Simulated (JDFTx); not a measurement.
# Energy of CaH2O2 along an even scaling of the cell

System: CaH2O2 (5 atoms in the cell).
Method: Kohn-Sham DFT of a periodic cell, PBEsol, PseudoDojo-SR-PBEsol-0.4.1-standard, no spin polarisation (JDFTx 1.7.0 (patched build)).

The 7 runs differ only in the geometry, by an even scaling of the cell at fixed fractional positions. The structure derives from an entry of the Crystallography Open Database.

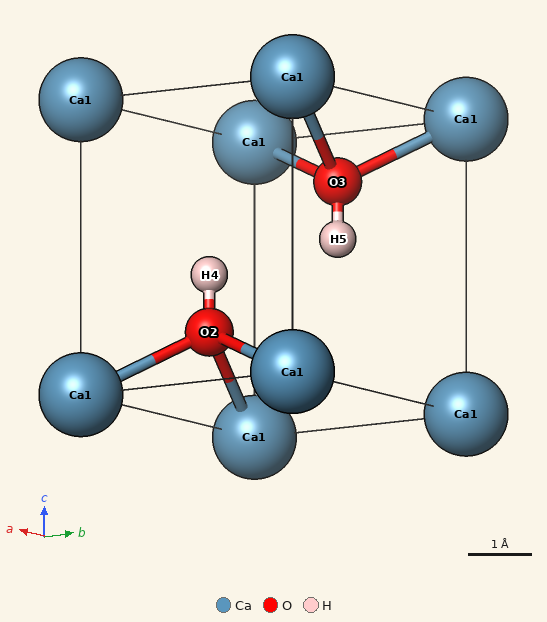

Figure 1. The structure of run 4 (ball-and-stick view of the cell of the calculation, seen at an oblique angle; atoms are numbered from 1 in the order of the input). An atom can appear more than once, as a periodic image.

### Input of run 4
```
lattice \
    6.7822270613    -3.3911135306     0.0000000000 \
    0.0000000000     5.8735809293     0.0000000000 \
    0.0000000000     0.0000000000     9.2804449980
coords-type Lattice
ion Ca     0.0000000000     0.0000000000     0.0000000000 1
ion O      0.6666666667     0.3333333333     0.2341000000 1
ion O      0.3333333333     0.6666666667     0.7659000000 1
ion H      0.6666666667     0.3333333333     0.4285000000 1
ion H      0.3333333333     0.6666666667     0.5715000000 1

ion-species pseudo/Ca.upf
ion-species pseudo/O.upf
ion-species pseudo/H.upf
elec-cutoff 42 336
elec-ex-corr gga-PBEsol
kpoint-folding 9 9 6
elec-smearing Fermi 0.0018374661
elec-n-bands 18
electronic-SCF nIterations 100 energyDiffThreshold 1e-09
electronic-minimize nIterations 30 energyDiffThreshold 1e-7
forces-output-coords Cartesian

dump-name run.$VAR
dump End Ecomponents EigStats BandEigs Kpoints Forces Stress ElecDensity Dtot KEdensity
```

Command:
```bash
jdftx -c 1 -i CaH2O2.in -o CaH2O2.out
```

Run 5 differs from it as follows:
```diff
-    6.7822270613    -3.3911135306     0.0000000000 \
-    0.0000000000     5.8735809293     0.0000000000 \
-    0.0000000000     0.0000000000     9.2804449980
+    6.8271437813    -3.4135718906     0.0000000000 \
+    0.0000000000     5.9124799499     0.0000000000 \
+    0.0000000000     0.0000000000     9.3419066898
```

### Results, with one run withheld

| run | volume per atom (Å³) | free energy per atom, from the lowest run given (meV) | pressure (GPa) | gap on the mesh (eV) |
| --- | --- | --- | --- | --- |
| 1 | 10.299 | 10.91 | 5.90 | 4.34 |
| 2 | 10.518 | 4.39 | 3.61 | 4.26 |
| 3 | 10.738 | 0.85 | 1.54 | 4.18 |
| 4 | 10.957 | 0.00 | −0.33 | 4.10 |
| 5 | 11.176 | ? | ? | ? |
| 6 | 11.395 | 5.39 | −3.56 | 3.96 |
| 7 | 11.614 | 11.18 | −4.95 | 3.89 |

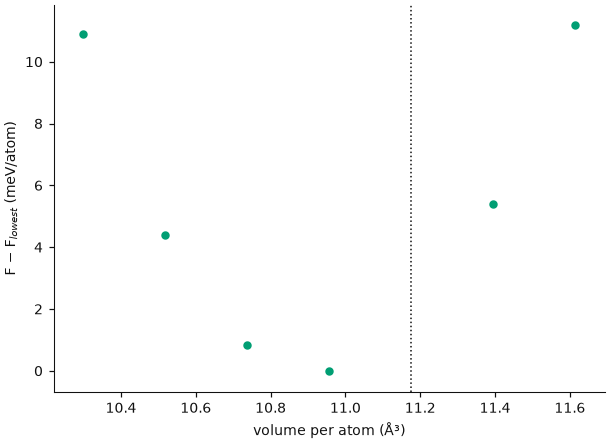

Figure 2. Free energy per atom of the runs given; the dotted line marks run 5.

Fit the runs given and predict run 5.

A cubic polynomial in V^(−2/3) (the Birch–Murnaghan form), fitted to the 6 runs given, misses them by at most 0.01 meV per atom. With x = V^(−2/3) − 0.20337 Å⁻², it reads F = −0.025556 + 67.539 x + 1.675e+05 x² − 14773 x³ (meV per atom). At run 5 it gives 1.60 meV per atom, and the run itself gives 1.59. The slope of the fit gives a pressure −dF/dV of −2.00 GPa there, and the run prints −2.03 GPa. The fit has its minimum at 10.920 Å³ per atom, where V d²F/dV² gives 90.2 GPa. Cell shape and fractional positions are held, so this is the stiffness under even scaling; the relaxed bulk modulus wasn't computed and can be far lower in a crystal of layers, chains or molecules like this one. The gap on the mesh goes, without turning, from 4.34 eV in run 1 to 3.89 eV in run 7; run 5 has 4.03 eV. These are gaps of this functional on this mesh, which can miss the band edges; they aren't the measured gap.

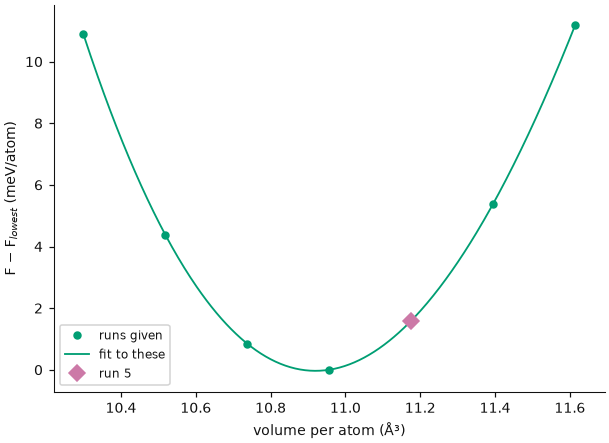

Figure 3. The fit and the withheld run.

### Some lines of the output (run 5)
```
[...]
unit cell volume = 377.089
     Etot =      -70.1754750579193001
        F =      -70.1754750579193001
	HOMO-LUMO gap: +0.148043
	Optical gap  : +0.148043 at state 0 ( [ +0.000000 +0.000000 +0.000000 ] spin 0 )
```

Time and hardware: 7 timed runs behind this (PBEsol equation of state; inputs of 5 atoms) took 5.6 to 7.7 min of wall time each (median 5.9 min), on one thread of Intel Xeon Platinum 8259CL (Skylake/Cascade Lake). The hosts were shared with other jobs, which can slow a run.
